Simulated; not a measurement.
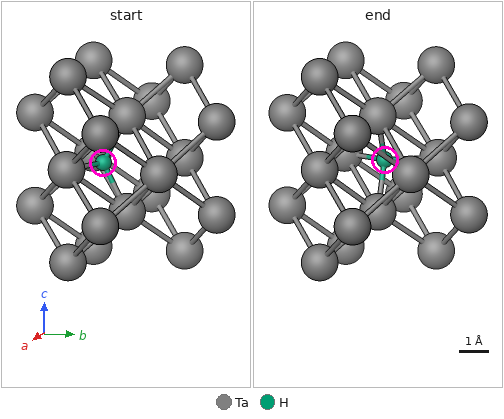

The two relaxed end points of a path for a defect cell of composition Ta16H (17 atoms in the cell). Style: ball-and-stick. Shown: the atoms within 4.2 Å of the middle of the path, slightly off an axis. The moving atom is ringed, with any periodic copies. Bonds to atoms that aren't drawn are left out.

The calculation used an electronic-structure code, DFT PBE, scalar-relativistic, plane waves, PAW.

Input
```yaml
crystal:
  lattice:
    - [6.6381247865, 0.0, 0.0]
    - [0.0, 6.6381247865, 0.0]
    - [0.0, 0.0, 6.6381247865]
  atoms:
    - { symbol: Ta, position: [-0.0079644863, -0.0051759768, 2.31097e-05] }
    - { symbol: Ta, position: [0.5079473249, -0.0051620962, 1.99125e-05] }
    - { symbol: Ta, position: [-0.0006370936, 0.5016800826, -2.1295e-06] }
    - { symbol: Ta, position: [0.0010947806, 0.0005055112, 0.4999901448] }
    - { symbol: Ta, position: [0.2499918914, 0.2551445183, 0.2579143534] }
    - { symbol: Ta, position: [0.5006343959, 0.5016778588, -5.0489e-06] }
    - { symbol: Ta, position: [0.4988989955, 0.0005082369, 0.4999890534] }
    - { symbol: Ta, position: [0.7500038372, 0.2494944888, 0.2489104174] }
    - { symbol: Ta, position: [-0.0007731534, 0.5008836234, 0.5000061783] }
    - { symbol: Ta, position: [0.2499983585, 0.7482385866, 0.2507093943] }
    - { symbol: Ta, position: [0.2499990359, 0.2551125727, 0.7420940059] }
    - { symbol: Ta, position: [0.5007756085, 0.5008805734, 0.5000021295] }
    - { symbol: Ta, position: [0.7499957117, 0.7491189277, 0.2507653485] }
    - { symbol: Ta, position: [0.7500033242, 0.2494768403, 0.7511168115] }
    - { symbol: Ta, position: [0.2500009641, 0.7482595904, 0.7492965517] }
    - { symbol: Ta, position: [0.7500010691, 0.749130663, 0.7492050907] }
    - { symbol: H, position: [0.2499899877, 0.1247830502, 3.42546e-05] }
basis:
  ecutwfc: 420
  xc_grid: 2
kpoints:
  mp_grid: { grid: [4, 4, 4], shift: [0.5, 0.5, 0.5] }
hamiltonian:
  xc: pbe
scf:
  occupations: { method: gaussian, width: 0.1 }
output:
  forces: true
neb:
  images: 5
  f_tol: 0.05
  max_iterations: 70
  order_check: false
  final_atoms:
    - { symbol: Ta, position: [-0.0051759768, -0.0079644863, 2.31097e-05] }
    - { symbol: Ta, position: [0.5016800826, -0.0006370936, -2.1295e-06] }
    - { symbol: Ta, position: [-0.0051620962, 0.5079473249, 1.99125e-05] }
    - { symbol: Ta, position: [0.0005055112, 0.0010947806, 0.4999901448] }
    - { symbol: Ta, position: [0.2551445183, 0.2499918914, 0.2579143534] }
    - { symbol: Ta, position: [0.5016778588, 0.5006343959, -5.0489e-06] }
    - { symbol: Ta, position: [0.5008836234, -0.0007731534, 0.5000061783] }
    - { symbol: Ta, position: [0.7482385866, 0.2499983585, 0.2507093943] }
    - { symbol: Ta, position: [0.0005082369, 0.4988989955, 0.4999890534] }
    - { symbol: Ta, position: [0.2494944888, 0.7500038372, 0.2489104174] }
    - { symbol: Ta, position: [0.2551125727, 0.2499990359, 0.7420940059] }
    - { symbol: Ta, position: [0.5008805734, 0.5007756085, 0.5000021295] }
    - { symbol: Ta, position: [0.7491189277, 0.7499957117, 0.2507653485] }
    - { symbol: Ta, position: [0.7482595904, 0.2500009641, 0.7492965517] }
    - { symbol: Ta, position: [0.2494768403, 0.7500033242, 0.7511168115] }
    - { symbol: Ta, position: [0.749130663, 0.7500010691, 0.7492050907] }
    - { symbol: H, position: [0.1247830502, 0.2499899877, 3.42546e-05] }
```

Command:
```bash
dft run input.yaml --threads 4 --pin off --max-ram 8192MiB --backend cpu --events-out ev --progress --plain --runs-dir out
```

**Predict the minimum-energy path and its barrier.**

The two ends have the same energy, and the highest point, image 3, lies 0.196 eV above the start. The H atom travels furthest, 1.18 Å from end to end, along [−1 1 0], on a straight line. At the highest image its nearest neighbour (Ta) is 1.84 Å away, against 1.92 Å at the start, and the surrounding atoms stand up to 0.04 Å off the mean of their end positions. The band converged in 4 iterations. The largest component of the band force went from 0.58 to 0.019 eV/Å. The climbing image converged on the top of the path. Its curvatures weren't checked.

Energies of the converged images:

| image | path (Å) | E (eV) |
| --- | --- | --- |
| 0 | 0.00 | 0.000 |
| 1 | 0.20 | 0.050 |
| 2 | 0.39 | 0.149 |
| 3 | 0.59 | 0.196 |
| 4 | 0.79 | 0.149 |
| 5 | 0.98 | 0.050 |
| 6 | 1.18 | 0.000 |

The geometry at the top of the path:

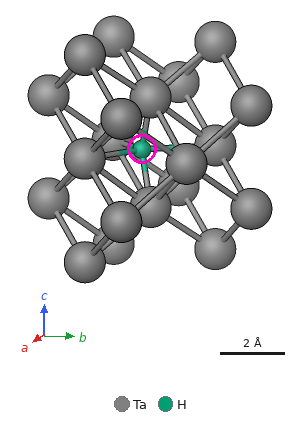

Limits of the set-up: the periodic images lie only 6.6 Å apart, so the values are limited by the cell's size.

Cost: 22 min on 4 threads of Arm Neoverse V1, with other jobs on the host, peak memory 4.5 GiB.
